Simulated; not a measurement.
**Ga₁₅CuP₁₆ (cell charge +1, with a compensating background) (cell with a defect): density, localisation and related maps**

The calculation's input:

```
crystal:
  lattice:
    - [5.5051169748, 5.5051169748, -5.5051169748]
    - [-5.5051169748, -5.5051169748, -5.5051169748]
    - [-5.5051169748, 5.5051169748, 5.5051169748]
  atoms:
    - { symbol: Cu, position: [0.25, 0.5, 0.25], spin: 2.0 }
    - { symbol: Ga, position: [0.4975911641, 0.2507072669, 0.25] }
    - { symbol: Ga, position: [0.75, 0.0, 0.25] }
    - { symbol: Ga, position: [0.75, 0.5, 0.75] }
    - { symbol: Ga, position: [0.0007072669, 0.5, 0.4975911641] }
    - { symbol: Ga, position: [0.25, 0.2507072669, 0.4975911641] }
    - { symbol: Ga, position: [0.4992927331, -0.0031161028, 0.4992927331] }
    - { symbol: Ga, position: [0.7468838972, 0.7492927331, 0.4992927331] }
    - { symbol: Ga, position: [1.0007072669, 0.7475911641, 0.25] }
    - { symbol: Ga, position: [0.4975911641, 0.5, 0.0007072669] }
    - { symbol: Ga, position: [0.7531161028, 0.2524088359, 0.0024088359] }
    - { symbol: Ga, position: [0.0024088359, 0.2524088359, 0.7531161028] }
    - { symbol: Ga, position: [0.25, 1.0, 0.75] }
    - { symbol: Ga, position: [0.4992927331, 0.7492927331, 0.7468838972] }
    - { symbol: Ga, position: [0.0024088359, 0.0031161028, 0.0024088359] }
    - { symbol: Ga, position: [0.25, 0.7475911641, 0.0007072669] }
    - { symbol: P, position: [0.25, 0.5, 0.0074536774] }
    - { symbol: P, position: [0.5002824912, 0.2504657185, 0.0004657185] }
    - { symbol: P, position: [0.7501832272, 0.0001832272, -0.0002824912] }
    - { symbol: P, position: [0.7498167728, 0.5, 0.4995342815] }
    - { symbol: P, position: [0.0074536774, 0.5, 0.25] }
    - { symbol: P, position: [0.25, 0.2574536774, 0.25] }
    - { symbol: P, position: [0.4995342815, -0.0001832272, 0.25] }
    - { symbol: P, position: [0.7498167728, 0.7495342815, 0.25] }
    - { symbol: P, position: [0.0004657185, 0.7502824912, 0.0004657185] }
    - { symbol: P, position: [0.4995342815, 0.5, 0.7498167728] }
    - { symbol: P, position: [0.7501832272, 0.2497175088, 0.7501832272] }
    - { symbol: P, position: [0.0004657185, 0.2504657185, 0.5002824912] }
    - { symbol: P, position: [0.25, -0.0001832272, 0.4995342815] }
    - { symbol: P, position: [0.4925463226, 0.7425463226, 0.4925463226] }
    - { symbol: P, position: [-0.0002824912, 0.0001832272, 0.7501832272] }
    - { symbol: P, position: [0.25, 0.7495342815, 0.7498167728] }
  host:
    lattice:
      - [0.0, 2.7525584874, 2.7525584874]
      - [2.7525584874, 0.0, 2.7525584874]
      - [2.7525584874, 2.7525584874, 0.0]
    atoms:
      - { symbol: Ga, position: [0.0, 0.0, 0.0] }
      - { symbol: P, position: [0.25, 0.25, 0.25] }
total_charge: 1
basis:
  ecutwfc: 420
  xc_grid: 2
kpoints:
  mp_grid: { grid: [2, 2, 2], shift: [0.5, 0.5, 0.5] }
hamiltonian:
  xc: pbe
scf:
  occupations: { method: gaussian, width: 0.01 }
output:
  forces: true
  stress: false
  eigenvalues: true
  populations: true
  charged_corrections:
    defect_position: [0.25, 0.5, 0.25]
    epsilon: [[12.8535, 0.0, 0.0], [0.0, 12.8535, 0.0], [0.0, 0.0, 12.8535]]
  write_density: true
  write_potential: true
  elf: true
  volumetric_format: npy
magnetization:
  spin_polarized: true
relax:
  adjacent_minimum: "off"
  f_tol: 0.025
  max_steps: 45
```

Run with:

```sh
dft run input.yaml --threads 4 --pin off --max-ram 10240MiB --backend cpu --events-out ev --progress --plain --runs-dir out
```

Spin-polarised.

Method: DFT PBE, scalar-relativistic, plane waves, PAW.

Core electrons are frozen (PAW), and the valence fields are smoothed inside the atomic spheres.

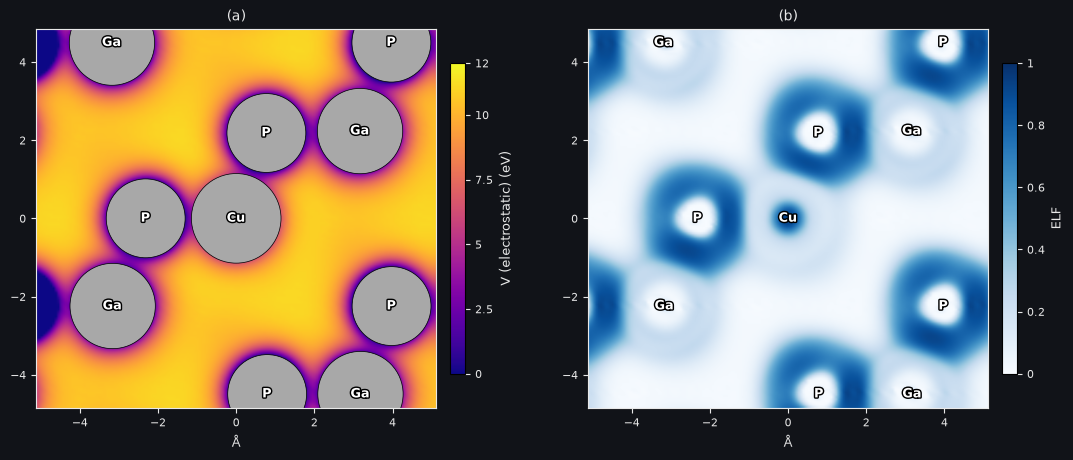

Figure 1. (a) electrostatic potential energy of an electron; (b) electron localisation function on the (101̄) plane of the calculation cell. Grey discs cover the atomic cores in the potential map.

Q: Describe what can be read from this map.

A:
- The section cuts through Cu, Ga and P sites.
- Cu–P (2.32 Å): the ELF peaks at about 0.90 in the valence shell of P, 0.8 Å from its nucleus, and is about 0.55 at the midpoint.
- Ga–P (2.39 Å): the ELF peaks at about 0.90 in the valence shell of P, 0.9 Å from its nucleus, and is about 0.75 at the midpoint.
- The features right at Cu and Ga lie inside the PAW spheres, where the map follows smoothed inner orbitals and isn't to be read closely.
- Outside the cores the potential energy rises away from the atoms and is highest about 2.2 Å from the nearest atoms; its zero is arbitrary.

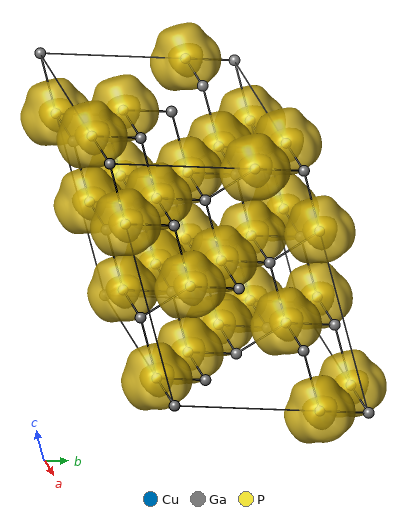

Figure 2. Isosurface of the electron localisation function at 0.65 (yellow), seen at an oblique angle. Only the valence region is drawn (cores and ρ < 0.01 e/Å³ removed). Sticks mark near contacts.

Q: What do the ELF domains correspond to?

A: The surface consists of 16 regions on P in which the atom's valence shell and bonds are merged, counted in one cell of 32 atoms. Any copies at cell faces, edges or corners count once. Along the contacts the grid gives the following. Ga–P (2.38 Å): the ELF peaks at about 0.95 in the valence shell of P, 0.7 Å from its nucleus, and is about 0.75 at the midpoint.

Run time: a run of the PBE relaxation behind this (32 atoms in its input) needed 2.4 min on 4 threads of Arm Neoverse V1, with a peak memory of 2.4 GiB. The machine was shared with other jobs. The program was a development build.
